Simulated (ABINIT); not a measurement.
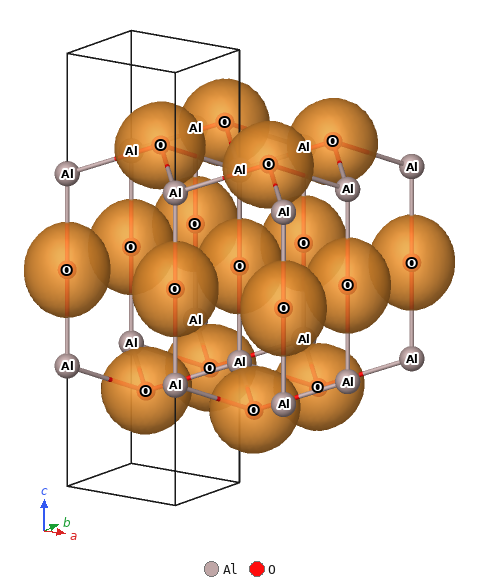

Figure 1: Al2O3. Isosurface of the valence electron density at 1 e/Å³ (orange), seen slightly off an axis. Sticks mark near contacts.

Space group P-3m1; a cell that goes back to a database of computed crystals (as listed there, or changed since), not necessarily the ambient phase.

Level of theory: ABINIT, Kohn-Sham DFT of a periodic cell, TB-mBJ, JTH PAW LDA v2.0.

Core electrons are frozen (PAW), and the valence fields are smoothed inside the atomic spheres.

Input file:

```
# Datasets: ground state, then fixed potential
ndtset 2

# Pseudopotentials
pp_dirpath "./"
pseudos "Al.LDA_PW-JTH.xml, O.LDA_PW-JTH.xml"

# Structure
acell 3.017482544 3.017482544 7.5746360022 Angstrom
rprim
     1.0000000000     0.0000000000     0.0000000000
    -0.5000000000     0.8660254038     0.0000000000
     0.0000000000     0.0000000000     1.0000000000
ntypat 2
znucl 13 8
natom 5
typat 1 1 2 2 2
xred
     0.0000000000     0.0000000000     0.7220490000
     0.0000000000     0.0000000000     0.2779510000
     0.0000000000     0.0000000000     0.5000000000
     0.6666666667     0.3333333333     0.8005460000
     0.3333333333     0.6666666667     0.1994540000

# Plane-wave basis
ecut 28.0
pawecutdg 50.0

# Exchange and correlation
ixc -208012
usekden 1
pawxcdev 0

# Bands and occupations
occopt 3
tsmear 0.05 eV

# SCF cycle
nstep 100
diemix 0.3
optforces 0
optstress 0

# Output
iomode 3
prtwf 0
prteig 0
prtebands 0
prtden1 1
prtkden1 1
prtvha1 1
prtvclmb1 1
prtpot1 1

# Dataset 1
kptopt1 1
ngkpt1 7 7 3
nshiftk1 1
shiftk1 0.0 0.0 0.0
nband1 16
tolvrs1 1.0e-7

# Dataset 2: bands along G-M-K-G-A-L-H-A
iscf2 -2
getden2 1
getkden2 1
nband2 22
nbdbuf2 4
tolwfr2 1.0e-11
kptopt2 -7
ndivsm2 8
prteig2 1
kptbounds2
     0.0000000000     0.0000000000     0.0000000000
     0.5000000000     0.0000000000     0.0000000000
     0.3333333333     0.3333333333     0.0000000000
     0.0000000000     0.0000000000     0.0000000000
     0.0000000000     0.0000000000     0.5000000000
     0.5000000000     0.0000000000     0.5000000000
     0.3333333333     0.3333333333     0.5000000000
     0.0000000000     0.0000000000     0.5000000000
```

Run with:

```sh
abinit run.abi > log 2>&1
```

Below, planes, directions and counts refer to the conventional cell (a = 3.02 Å, b = 3.02 Å, c = 7.57 Å, α = 90.00°, β = 90.00°, γ = 120.00°).

Which contacts does the surface bridge?

Answer. At this value the density breaks into separate islands; it holds about 60 % of the electrons treated as valence. It bridges none of the near contacts. It is pinched off along the sampled Al–O (1.68 Å) and Al–O (1.84 Å) contacts. On the grid the lowest density along these lines, outside the cores, is 0.75 e/Å³ (Al–O, 1.68 Å) and 0.53 e/Å³ (Al–O, 1.84 Å).

Does the calculation make it a metal, or give it a gap?

Answer. It is gapped, with a Kohn–Sham gap of 4.2 eV at the computed k-points, an upper bound to the gap of this method.

The TB-mBJ band structure behind this (5 atoms in its input) took 13 min of wall time on one thread of Arm Neoverse V1. The host was shared with other jobs, which can slow a run.
